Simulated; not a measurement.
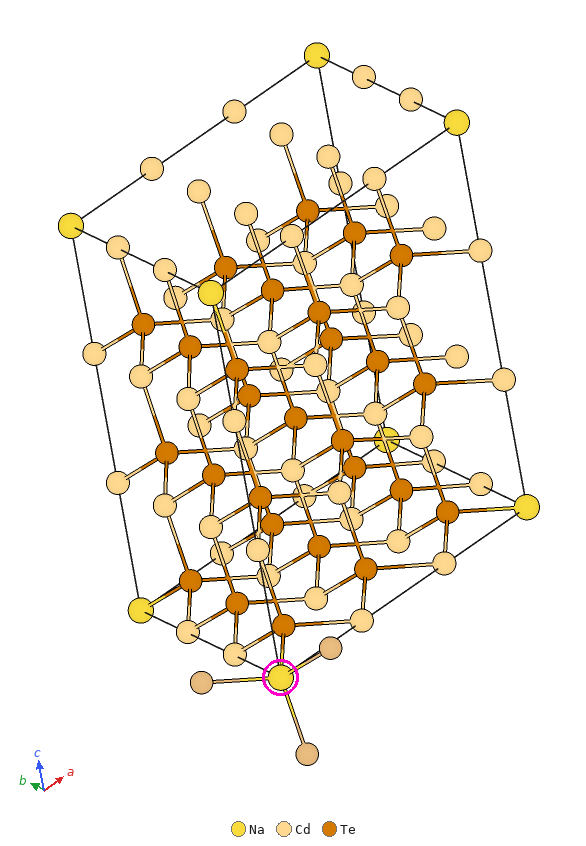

Drawn in the ball-and-stick manner and seen slightly off an axis. One simulation cell is outlined, and atoms on its boundary appear in each equivalent place. The neighbours of the ringed atom that lie outside the box are added in fainter colours.

Treated as bonds: Cd–Te up to 3.43 Å, Na–Te up to 3.44 Å (cut-off distances).

The composition is NaCd26Te27.

> To which atoms is each Cd bonded?

Each Cd has four Te in a tetrahedral arrangement.

> Name the atom inside the ring and give its neighbours.

It is the only sodium atom in the cell, bonded to four Te in a tetrahedral arrangement.

> Describe the bonded network.

The bonds build a three-dimensional framework.

The structure comes from a structure as deposited in the Crystallography Open Database, repeated into a supercell with a point defect put in. The atoms were relaxed in a fixed cell with DFT, PBE, plane-wave PAW, scalar-relativistic, frozen cores.

At this level of theory the cell isn't at rest (compressed, at 8 GPa), so its distances can differ from those at equilibrium, the more so the softer the solid.

Time and hardware: the run behind this (54 atoms in its input) needed 1.7 min of wall time on 4 threads of AMD EPYC 9R45 (Zen 5), with a peak memory of 5.9 GiB. Command: `dft run input.yaml --threads 4 --pin off --max-ram 8192MiB --backend cpu --events-out ev --progress --plain --runs-dir out`. The host was shared with other jobs. The program was a development build.
